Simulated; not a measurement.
## PtTe: single-point calculation

PtTe (R-3m, 4 atoms in the cell), computed with DFT LDA, scalar-relativistic, plane waves, PAW, PAW set soft_1, no spin polarisation.

The structure derives from an entry of the Crystallography Open Database. Figures and captions count atoms from 1; the log counts them from 0 in places.

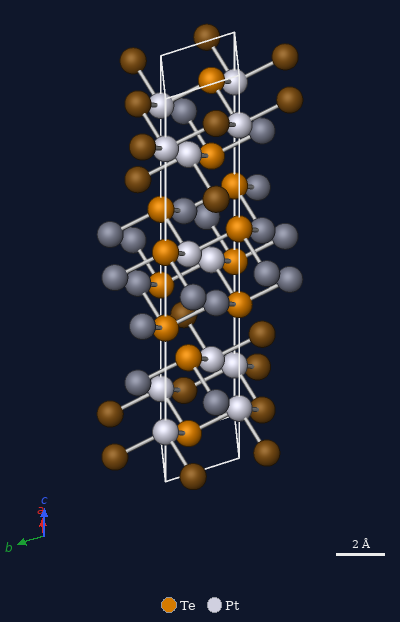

*The structure (ball-and-stick view of the cell 3 times as large as that of the calculation, set on its symmetry axes, seen at an oblique angle; neighbours outside the cell are drawn fainter).*

## Input
```yaml
crystal:
  lattice:
    - [1.8691, 1.0791253881, 6.2338333333]
    - [-1.8691, 1.0791253881, 6.2338333333]
    - [0.0, -2.1582507763, 6.2338333333]
  atoms:
    - { symbol: Te, position: [0.5989427129, 0.5989427129, 0.5989427129] }
    - { symbol: Te, position: [0.4010572871, 0.4010572871, 0.4010572871] }
    - { symbol: Pt, position: [0.8699224754, 0.8699224754, 0.8699224754] }
    - { symbol: Pt, position: [0.1300775246, 0.1300775246, 0.1300775246] }
basis:
  ecutwfc: 420
kpoints:
  mp_grid: { grid: [12, 12, 12] }
hamiltonian:
  xc: lda
  pseudopotentials: { kind: paw, paw: { folder: soft_1 } }
scf:
  occupations: { method: gaussian, width: 0.15 }
output:
  forces: true
  stress: true
  eigenvalues: true
  write_density: true
  write_potential: true
  elf: true
  volumetric_format: npy
```

Machine: 2 threads of Arm Neoverse N1, 98 GiB of memory available, shared host.

Command:
```bash
dft run input.yaml --threads 2 --pin off --max-ram 4096MiB --backend cpu --events-out ev --progress --plain --runs-dir out
```

## Output
```
Warning: [file] the record states the generating functional pbe (its physics header spells it `PBE`), which answers neither for hamiltonian.xc's functional nor for the lda family's — results may be inconsistent (PPs are generated against a specific XC)
Warning: [file] the record states the generating functional pbe (its physics header spells it `PBE`), which answers neither for hamiltonian.xc's functional nor for the lda family's — results may be inconsistent (PPs are generated against a specific XC)
basis.fft_grid_basis auto: the FFT boxes are laid along the combinations [[1, -1, 0], [0, 1, 0], [0, -1, 1]] of the cell's own vectors, 3.738, 6.597 and 3.738 Å long. The dense box has 25×45×25 points. Along the cell's own vectors, as sized, it would have 45×45×45, 3.24 times as many. Of the 12 symmetry operations that the crystal satisfies within crystal.symmetry.tolerance (time reversal apart; of a slab, those that keep its plane) the dense box along the cell's own vectors carries 12, and the one as laid loses 8 of those. basis.fft_grid_basis: typed keeps the cell's own vectors: state it where this run's energies or levels are differenced outside the engine with another run's, or held beside a run that keeps those vectors. Those combinations have planes normal to reciprocal vector 3, as the cell's own vectors have. Each planar average written beside output.write_density, output.write_potential has a row for each plane of the box: 25. The volumetric files lie along those combinations, not along the cell's own vectors: a cube or XSF file states them, and fields.json those of NumPy files.
Engine: dft, aarch64-unknown-linux-gnu
Pseudopotentials: kind: paw
Pseudopotential: Te, paw, valence charge 16, recommended cutoff 420 eV (normal), [file]
Pseudopotential: Pt, paw, valence charge 18, recommended cutoff 420 eV (normal), [file]
Functional definition: SPW92
  exchange = slater_x
  correlation = pw_c
Crystal: 4 atoms, lattice volume = 75.442 Å³
Basis set: ecut = 420 eV, 1473 PW (Γ), FFT grids on a1−a2, a2, −a2+a3
Bands: 41, of which v1, the nominal top of the filled ones, is band 34 counted from 1 (33 counted from 0)
Symmetry: 12 space group operations
Space group: R-3m (ITA 166), of the structure as read, at distance tolerance 4.2e-5 Å
k-points: 189 of 1728
Non-local potential: Te, projectors of the file, l = 0: 2, l = 1: 2, l = 2: 2, l = 3: 1
Non-local potential: Pt, projectors of the file, l = 0: 3, l = 1: 2, l = 2: 2, l = 3: 1
PAW form: soft (Blöchl's): semilocal exchange-correlation on the pseudo side does not see the compensation charge
PAW frozen core: Te, regenerated for the run's functional, and the local potential with it (the file was generated under x = pbe(κ = 0.804, μ = 0.2195149727645171), c = pbe(β = 0.06672455060314922))
PAW frozen core: Pt, regenerated for the run's functional, and the local potential with it (the file was generated under x = pbe(κ = 0.804, μ = 0.2195149727645171), c = pbe(β = 0.06672455060314922))
PAW one-centre angular grid: Te, 590 points (default); XC on 64 Gauss nodes
PAW one-centre angular grid: Pt, 590 points (default); XC on 64 Gauss nodes
Initial density: superposition of atomic densities (chi_scale 0.1, normalization cell, long waves kept (reshape's long-wave potential 0.05 eV rms))
Initial wavefunctions: pseudopotential atomic-orbital guess
Functional: x = slater, c = lda
SCF iter   1: F=—  HF=-38148.747199 eV  |F-HF|=—  |Δ(HF+E_count)|=         —  Δρ=8.19e-2  dr2=6.47e0  ethr=3.10e-3  ⟨swp⟩=7.9  Hψ=33296  notcnv=0  defer=7
preconditioner: auto → Kerker (q_TF=auto, 2.681 Å⁻¹)  [metal: Δε(μ)=0.015 eV  Ē_g=9.871 eV  σ=0.150 eV  W_gap=0.06  n_scr=28 (ndim 8)  ℏωp=24.2 eV  f_vac=0.000  D(μ)=1.77/eV (n_scr^D=16)]
SCF iter   2: F=—  HF=-38147.466358 eV  |F-HF|=—  |Δ(HF+E_count)|=    1.28e0  Δρ=2.73e-2  dr2=4.32e-1  ethr=3.10e-3  ⟨swp⟩=2.8  Hψ=12865  notcnv=0  defer=377
SCF iter   3: F=—  HF=-38147.407645 eV  |F-HF|=—  |Δ(HF+E_count)|=   5.87e-2  Δρ=9.47e-3  dr2=3.21e-2  ethr=6.35e-4  ⟨swp⟩=2.0  Hψ=10448  notcnv=0  defer=377
SCF iter   4: F=—  HF=-38147.408662 eV  |F-HF|=—  |Δ(HF+E_count)|=   1.02e-3  Δρ=1.28e-3  dr2=1.80e-3  ethr=4.72e-5  ⟨swp⟩=2.7  Hψ=14019  notcnv=0  defer=377
SCF iter   5: F=—  HF=-38147.408408 eV  |F-HF|=—  |Δ(HF+E_count)|=   2.54e-4  Δρ=4.40e-4  dr2=2.44e-4  ethr=2.64e-6  ⟨swp⟩=2.5  Hψ=11999  notcnv=0  defer=377
SCF iter   6: F=—  HF=-38147.408357 eV  |F-HF|=—  |Δ(HF+E_count)|=   5.08e-5  Δρ=1.17e-4  dr2=1.87e-5  ethr=3.59e-7  ⟨swp⟩=2.1  Hψ=11979  notcnv=0  defer=377
SCF iter   7: F=—  HF=-38147.408357 eV  |F-HF|=—  |Δ(HF+E_count)|=  2.76e-10  Δρ=3.36e-5  dr2=2.43e-6  ethr=2.75e-8  ⟨swp⟩=1.5  Hψ=7815  notcnv=0  defer=377
SCF iter   8: F=—  HF=-38147.408357 eV  |F-HF|=—  |Δ(HF+E_count)|=   3.80e-7  Δρ=8.21e-6  dr2=1.11e-7  ethr=3.57e-9  ⟨swp⟩=2.0  Hψ=9541  notcnv=0  defer=377
SCF iter   9: F=-38147.408357 eV  HF=-38147.408357 eV  |F-HF|=4.62e-9  |Δ(HF+E_count)|=   1.51e-8  Δρ=2.79e-6  dr2=8.01e-9  ethr=1.47e-10  ⟨swp⟩=15.1  Hψ=54444  notcnv=0
SCF 1 converged in 9 iterations: F = -38147.408357 eV  dr2 = 8.01e-9
  greatest PAW one-centre occupation: 1.000 electrons in one spin orbital (limit 2), on the Pt atom at site 3 (counted from 0), in its partial waves of l = 0
```

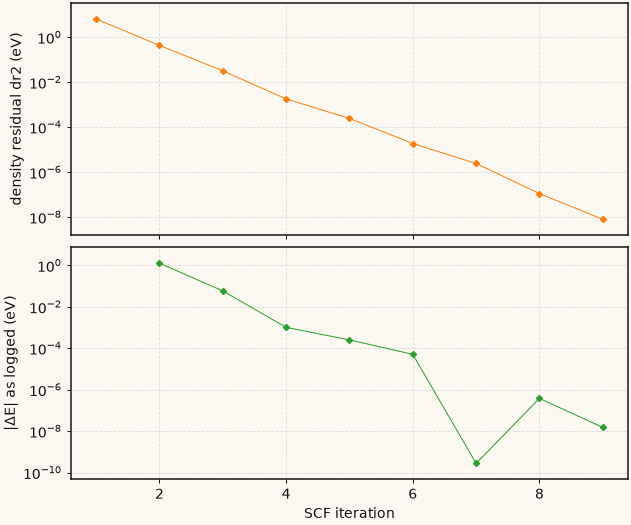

*Convergence of the self-consistent field: density residual dr2 and size of the energy change against the SCF iteration.*

The residual falls at every step.

```
SCF converged after 9 iterations
Free energy (F): -38147.408357 eV
Harris-Foulkes:  -38147.408357 eV  (|F-HF|=4.62e-9)
Internal energy: -38147.392929 eV  (E = F + TS)
E sigma→0 (E₀):  -38147.400643 eV
Entropy (-TS):   -0.015428 eV (-3.857 meV/atom)
Fermi energy:    18.407085 eV
--- Per-component energies (eV) ---
  E_band       = -707.517005
  E_kinetic    = 1567.287068
  E_local      = -6873.808835  (includes V_loc(G=0)·N_el)
  E_nonlocal   = 568.668524
  E_hartree    = 3122.039294
  E_xc         = -717.042553
  E_vxc        = -761.691855  (∫ρ·V_xc dr)
  E_paw        = -27456.128628  (= ΣΔE_a)
  E_vpaw       = -1452.050085  (= ΣTr[D̂ρ^β])
  E_aug_tail   = 0.002249  (compensation charges beyond the density's cutoff)
  E_ewald      = -8360.695148
  E_core_change = 2.285101  (= ΣΔE_core)
  E_smearing   = -0.015428  (= −TS)
  E_closure    = 0.000000  (closes the sum)
  Σ components = -38147.408357   (vs F -38147.408357, Δ=0.00e0)
--- Forces (eV/Å), atoms counted from 1 ---
  atom   1  Te    -0.00000000    -0.00000000     2.47974819
  atom   2  Te     0.00000000     0.00000000    -2.47974819
  atom   3  Pt     0.00000000    -0.00000000     0.11756073
  atom   4  Pt     0.00000000     0.00000000    -0.11756073
  max |Σ_I F_I| component: 4.30e-16 eV/Å
--- Stress (GPa, compression-positive) ---
       35.114859      -0.000000       0.000000
       -0.000000      35.114859       0.000000
        0.000000       0.000000      26.376365
  P = ⅓ Tr σ = 32.2020 GPa (322.020 kbar)
--- Band table (eV; the first three rows and the last of 189) ---
  k-point 0: bands = ["-80.8195", "-80.7670", "-35.1198", "-35.1198", "-34.9006", "-34.8642", "-34.8642", "-34.7115", "-19.1128", "-19.1128", "-19.0989", "-19.0989", "-19.0666", "-19.0666", "-19.0654", "-19.0654", "-19.0592", "-19.0567", "3.4782", "5.7179", "10.1039", "11.4659", "11.4659", "12.2454", "12.2454", "12.8613", "14.6580", "14.6580", "15.9293", "15.9293", "16.2800", "19.2004", "19.2004", "19.9593", "20.1644", "22.0932", "22.0932", "23.1377", "24.6717", "25.2603", "25.2603"]
  k-point 1: bands = ["-80.8187", "-80.7678", "-35.1222", "-35.1209", "-34.9234", "-34.8622", "-34.8420", "-34.7108", "-19.1128", "-19.1125", "-19.0993", "-19.0985", "-19.0674", "-19.0669", "-19.0652", "-19.0645", "-19.0588", "-19.0561", "3.5744", "5.7415", "10.1905", "11.4825", "11.5267", "12.1689", "12.3639", "12.9046", "14.3442", "14.5118", "15.9189", "15.9506", "16.3256", "18.3923", "19.1537", "20.1422", "20.7734", "21.3193", "21.7958", "23.4861", "24.7938", "25.1188", "25.4758"]
  k-point 2: bands = ["-80.8164", "-80.7700", "-35.1284", "-35.1239", "-34.9567", "-34.8567", "-34.8104", "-34.7091", "-19.1129", "-19.1116", "-19.1003", "-19.0973", "-19.0690", "-19.0669", "-19.0652", "-19.0628", "-19.0577", "-19.0547", "3.8513", "5.8183", "10.3976", "11.5497", "11.5980", "12.0364", "12.6933", "12.9504", "13.9150", "14.1839", "15.8285", "15.9044", "16.3037", "17.3747", "19.0500", "19.3796", "20.2942", "21.1082", "21.9268", "23.7570", "24.6296", "25.0874", "25.5804"]
  k-point 188: bands = ["-80.8195", "-80.7670", "-35.1198", "-35.1198", "-34.9005", "-34.8642", "-34.8642", "-34.7116", "-19.1127", "-19.1127", "-19.0989", "-19.0989", "-19.0678", "-19.0678", "-19.0643", "-19.0643", "-19.0625", "-19.0534", "4.3239", "4.3492", "11.4825", "11.4968", "11.4968", "12.1764", "12.1764", "12.9718", "14.6732", "14.6732", "15.9536", "15.9536", "16.3634", "16.5012", "19.9985", "19.9985", "20.6912", "20.6912", "22.6532", "23.1756", "23.7859", "25.7230", "25.7230"]
```

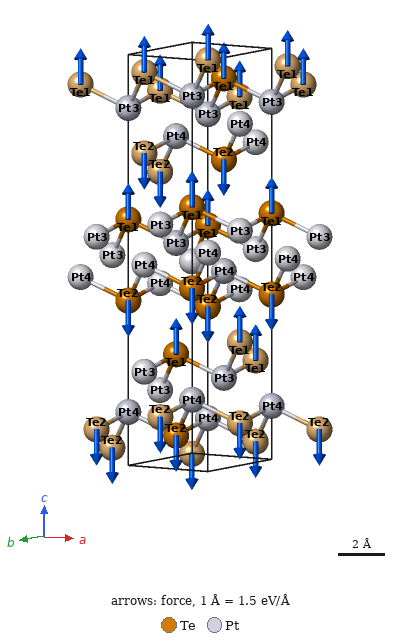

*Forces on the atoms as blue arrows (ball-and-stick view of the cell 3 times as large as that of the calculation, set on its symmetry axes, seen at an oblique angle; neighbours outside the cell are drawn fainter; atoms are numbered from 1 in the order of the input); the smallest are left out.*

The largest act on Te1, Te2 (2.48 eV/Å). The geometry is not a stationary point of this energy.

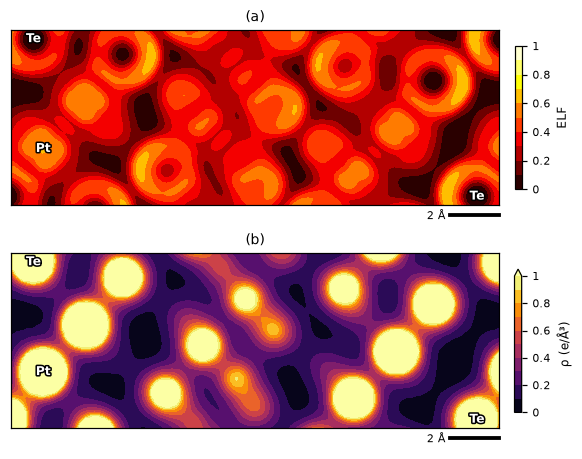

*(a) electron localisation function; (b) valence charge density (pseudo) on the (111) plane of the conventional cell.*

Away from the nuclei the density in this plane falls to 0.03 e/Å³ at its lowest. The strong features right at Pt lie inside the PAW spheres (semicore, d or f shells) and say nothing about bonding. The fields are those of the smooth PAW valence density.

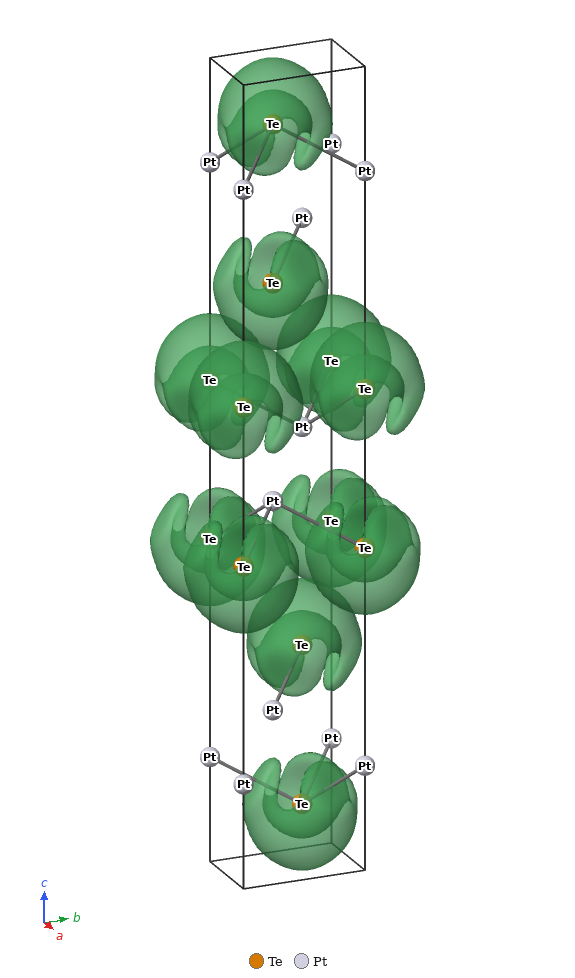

*Isosurface of the electron localisation function at 0.45 (green), seen slightly off an axis. Core shells and regions of very low density are left out. Sticks mark near contacts. The outline is the cell set on symmetry axes.*

Along the contacts the grid gives the following. Te–Pt (2.45 Å): the ELF is about 0.45 at the midpoint.

## Key numbers

```tsv
quantity	value
outcome	converged
space group (tolerance 0.01 Å)	R-3m (166)
electrons treated	68
free energy	−38147.4084 eV
Fermi energy	18.407 eV
gap on the k-point mesh	none (metallic)
pressure	32.20 GPa
largest force (length of the vector)	2.480 eV/Å
wall time	41 s (CPU time 82 s)
peak memory	0.61 GiB
```

## Remarks

The program warns: the PAW datasets were made with another functional. Spin–orbit coupling is left out, which matters for Pt. The cell is under a pressure of 32 GPa at this level, so it is not at its volume of zero pressure.
